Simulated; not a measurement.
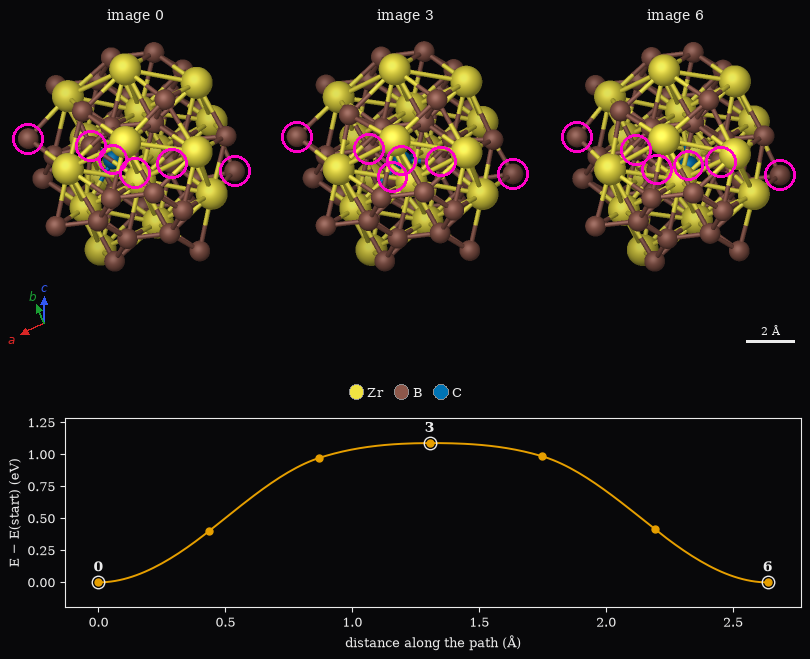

A search for the minimum-energy path of a defect cell of composition Zr8B16C (25 atoms in the cell) by the nudged elastic band. Images are numbered from 0 (start) to 6 (end). A ball-and-stick model of the atoms within 5.0 Å of the middle of the path, seen from a free direction. The atoms that move most are ringed. Bonds to atoms that aren't drawn are left out.

These are results of an electronic-structure code, DFT PBE, scalar-relativistic, plane waves, PAW, not measurements. Set-up: plane-wave cutoff 420 eV; k-point mesh 4 × 4 × 3; Gaussian smearing 0.1 eV; 5 movable images; climbing image.

Q: Read off the barrier and say what moves.

A: The barrier is about 1.09 eV in both directions, with image 3 at the top; the ends have the same energy. The C atom travels furthest, 1.59 Å from end to end, along [−1 −1 0], on a path that bends up to 0.17 Å away from the straight line. At the highest image its nearest neighbour (B) is 1.37 Å away, against 1.37 Å at the start, and the surrounding atoms stand up to 0.52 Å off the mean of their end positions. Breaking: B–C (1.37 → 2.51 Å). Forming: B–C (2.51 → 1.37 Å). The band converged in 14 iterations. The largest component of the band force went from 210 to 0.015 eV/Å. The climbing image converged on the top of the path. Its curvatures weren't checked.

Limits of the set-up: the periodic images lie only 6.3 Å apart, so the values are limited by the cell's size.

The PBE path search behind this (25 atoms in its input) took 29 min of wall time on 4 threads of Arm Neoverse V2, with a peak memory of 3 GiB. The command was `dft run input.yaml --threads 4 --pin off --max-ram 8192MiB --backend cpu --events-out ev --progress --plain --runs-dir out`. The host was shared with other jobs. The program was a development build.
